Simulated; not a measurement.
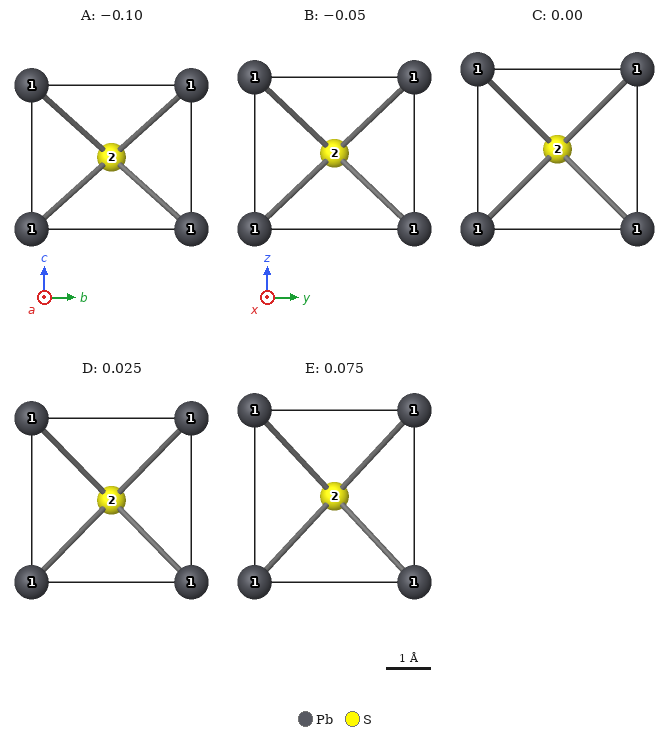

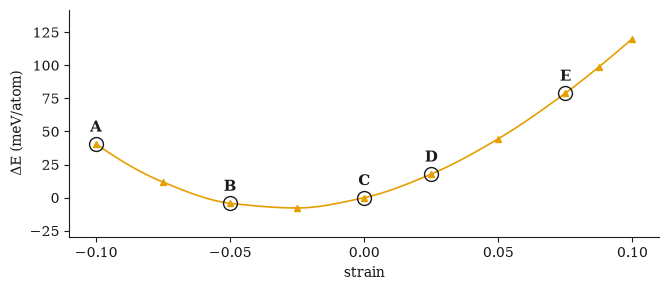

Solid PbS (Pm-3m): the cell is strained along z alone, with the atoms kept at their fractional coordinates. x, y and z are the Cartesian axes of the input. The lettered frames are marked on the plot. The picture is a ball-and-stick view of the cell of the calculation, seen along the a axis.

All numbers below come from DFT PBEsol, scalar-relativistic, plane waves, PAW. (plane-wave cutoff 420 eV; k-point mesh 14 × 14 × 14; occupations gaussian; smearing width 0.15 eV; no spin polarisation). Energies (free energies at the smearing named) are counted from the cell as listed in its source, which wasn't relaxed.

### Read off the main features of the energy profile.

The lowest computed point lies at the strain −0.025 (−7.8 meV/atom). At the ends of the scan the energy is 40.5 meV/atom (−0.10) and 120.2 meV/atom (0.10). The unrelaxed reference is under a pressure of −3.4 GPa, which tilts the curve. The distortion takes the space group from Pm-3m to P4/mmm. At the strain −0.10 the cell of the drawing goes c 3.654 → 3.288 Å.

The computed points:

| strain | ΔE (meV/atom) |
| --- | --- |
| −0.1000 | 40.5 |
| −0.0750 | 11.7 |
| −0.0500 | −4.2 |
| −0.0250 | −7.8 |
| 0.0000 | 0.0 |
| 0.0250 | 17.8 |
| 0.0500 | 44.5 |
| 0.0750 | 79.0 |
| 0.0875 | 98.8 |
| 0.1000 | 120.2 |

Time and hardware: 10 of the runs behind this (PBEsol single point; inputs of 2 atoms) needed 6.7 to 13 s of wall time each (median 12 s), on one thread (processor not recorded). Launch command: `dft run input.yaml --threads 1 --pin off --max-ram 1228MiB --backend cpu --events-out ev --progress --plain --runs-dir out`. The program was a development build.
